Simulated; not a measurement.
# A series of single points on InTe

System: InTe (Fm-3m, 2 atoms in the cell).
Method: Kohn-Sham DFT of a periodic cell, PBE, built-in PAW, no spin polarisation.

The 6 runs differ only in the geometry, by an even scaling of the cell at fixed fractional positions. The structure derives from an entry of the Crystallography Open Database.

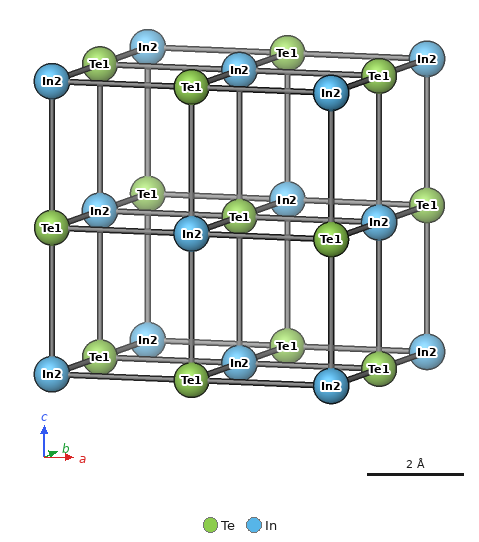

Figure 1. The structure of run 4 (ball-and-stick view of the cell 4 times as large as that of the calculation, set on its symmetry axes, seen slightly off an axis; atoms are numbered from 1 in the order of the input).

**Input of run 4**
```yaml
crystal:
  lattice:
    - [0.0, 3.1003979454, 3.1003979454]
    - [3.1003979454, 0.0, 3.1003979454]
    - [3.1003979454, 3.1003979454, 0.0]
  atoms:
    - { symbol: Te, position: [0.5, 0.5, 0.5] }
    - { symbol: In, position: [0.0, 0.0, 0.0] }
hamiltonian:
  xc: pbe
  pseudopotentials: { kind: paw }
kpoints:
  mp_grid: { grid: [8, 8, 8] }
scf:
  occupations: { method: fermi_dirac, width: 0.05 }
output:
  forces: true
  stress: true
  eigenvalues: true
```

Command:
```bash
dft run input.yaml --threads 1 --pin off --max-ram 2560MiB --backend cpu --events-out ev --progress --plain --runs-dir out
```

Run 2 differs from it as follows:
```diff
-    - [0.0, 3.1003979454, 3.1003979454]
-    - [3.1003979454, 0.0, 3.1003979454]
-    - [3.1003979454, 3.1003979454, 0.0]
+    - [0.0, 3.0383732756, 3.0383732756]
+    - [3.0383732756, 0.0, 3.0383732756]
+    - [3.0383732756, 3.0383732756, 0.0]
```

**Results, with one run withheld**

```tsv
run	volume per atom (Å³)	free energy per atom, from the lowest run given (meV)	pressure (GPa)
1	27.465	70.22	6.89
2	28.049	?	?
3	28.634	30.30	4.16
4	29.802	8.09	2.01
5	30.387	2.47	1.09
6	30.971	0.00	0.27
```

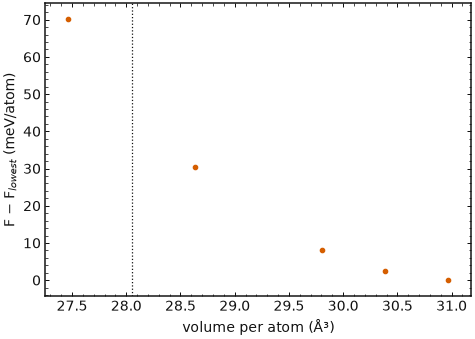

Figure 2. Free energy per atom of the runs given; the dotted line marks run 2.

Estimate the energy of run 2 from the others.

A cubic polynomial in V^(−2/3) (the Birch–Murnaghan form), fitted to the 5 runs given, misses them by under 0.01 meV per atom. With x = V^(−2/3) − 0.10496 Å⁻², it reads F = 13.847 + 7034.4 x + 8.9752e+05 x² + 3.9197e+06 x³ (meV per atom). At run 2 it gives 47.81 meV per atom, and the run itself gives 47.77. The slope of the fit gives a pressure −dF/dV of 5.45 GPa there, and the run prints 5.45 GPa. The fit has no minimum inside this range.

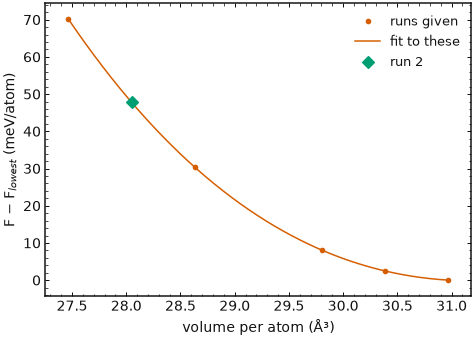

Figure 3. The fit and the withheld run.

**Output, shortened to warnings, some set-up lines, iterations and results (run 2)**
```
Basis set: ecut = 420 eV, 1067 PW (Γ), exchange–correlation on 60×60×60 points (8 copies of the dense FFT grid, shifted against one another)
Symmetry: 48 space group operations
k-points: 29 of 512
Initial density: superposition of atomic densities (neutral atoms: chi_scale 0, normalization atom), corrected by the library's trained network
[...]
SCF iter   1: F=—  HF=-12578.291955 eV  |F-HF|=—  |Δ(HF+E_count)|=         —  Δρ=1.05e-3  dr2=4.10e-4  ethr=1.77e-3  ⟨swp⟩=6.2  Hψ=2867  notcnv=0
SCF iter   2: F=—  HF=-12578.290738 eV  |F-HF|=—  |Δ(HF+E_count)|=   1.22e-3  Δρ=4.89e-4  dr2=1.83e-4  ethr=1.41e-6  ⟨swp⟩=2.2  Hψ=1217  notcnv=0
SCF iter   3: F=—  HF=-12578.290751 eV  |F-HF|=—  |Δ(HF+E_count)|=   1.30e-5  Δρ=2.07e-4  dr2=1.35e-5  ethr=6.30e-7  ⟨swp⟩=2.0  Hψ=972  notcnv=0
SCF iter   4: F=—  HF=-12578.290778 eV  |F-HF|=—  |Δ(HF+E_count)|=   2.66e-5  Δρ=9.08e-5  dr2=3.04e-6  ethr=4.66e-8  ⟨swp⟩=2.0  Hψ=682  notcnv=0
SCF iter   5: F=—  HF=-12578.290779 eV  |F-HF|=—  |Δ(HF+E_count)|=   9.75e-7  Δρ=1.90e-5  dr2=2.86e-7  ethr=1.05e-8  ⟨swp⟩=2.5  Hψ=938  notcnv=0
SCF iter   6: F=-12578.290778 eV  HF=-12578.290778 eV  |F-HF|=4.03e-8  |Δ(HF+E_count)|=   1.32e-7  Δρ=8.92e-6  dr2=3.65e-8  ethr=3.45e-10  ⟨swp⟩=6.0  Hψ=2486  notcnv=0
SCF 1 converged in 6 iterations: F = -12578.290778 eV  dr2 = 3.65e-8
SCF converged after 6 iterations
Free energy (F): -12578.290778 eV
Harris-Foulkes:  -12578.290778 eV  (|F-HF|=4.03e-8)
Internal energy: -12578.280445 eV  (E = F + TS)
E sigma→0 (E₀):  -12578.285612 eV
Entropy (-TS):   -0.010334 eV (-5.167 meV/atom)
Fermi energy:    10.692930 eV
--- Per-component energies (eV) ---
  E_band       = -260.896756
  E_kinetic    = 423.997140
  E_local      = -2257.450248  (includes V_loc(G=0)·N_el)
  E_nonlocal   = 56.795478
  E_hartree    = 1200.837419
  E_xc         = -340.889282
  E_vxc        = -205.040474  (∫ρ·V_xc dr)
  E_paw        = -8815.768365  (= ΣΔE_a)
  E_vpaw       = -680.861455  (= ΣTr[D̂ρ^β])
  E_aug_tail   = -0.000152  (compensation charges beyond the density's cutoff)
  E_ewald      = -2845.802433
  E_smearing   = -0.010334  (= −TS)
  E_closure    = -0.000000  (closes the sum)
  Σ components = -12578.290778   (vs F -12578.290778, Δ=0.00e0)
--- Forces (eV/Å), atoms counted from 1 ---
  atom   1  Te     0.00000000    -0.00000000     0.00000000
  atom   2  In    -0.00000000     0.00000000    -0.00000000
  max |Σ_I F_I| component: 3.67e-29 eV/Å
--- Stress (GPa, compression-positive) ---
        5.446284       0.000000      -0.000000
        0.000000       5.446284       0.000000
        0.000000      -0.000000       5.446284
  P = ⅓ Tr σ = 5.4463 GPa (54.463 kbar)
```

Run times: 6 timed runs behind this (PBE single point; inputs of 2 atoms) took 1.9 to 2.2 s of wall time each (median 2.1 s), on one thread of Intel Xeon at 2.3 GHz. The hosts were shared, and the program was a development build.
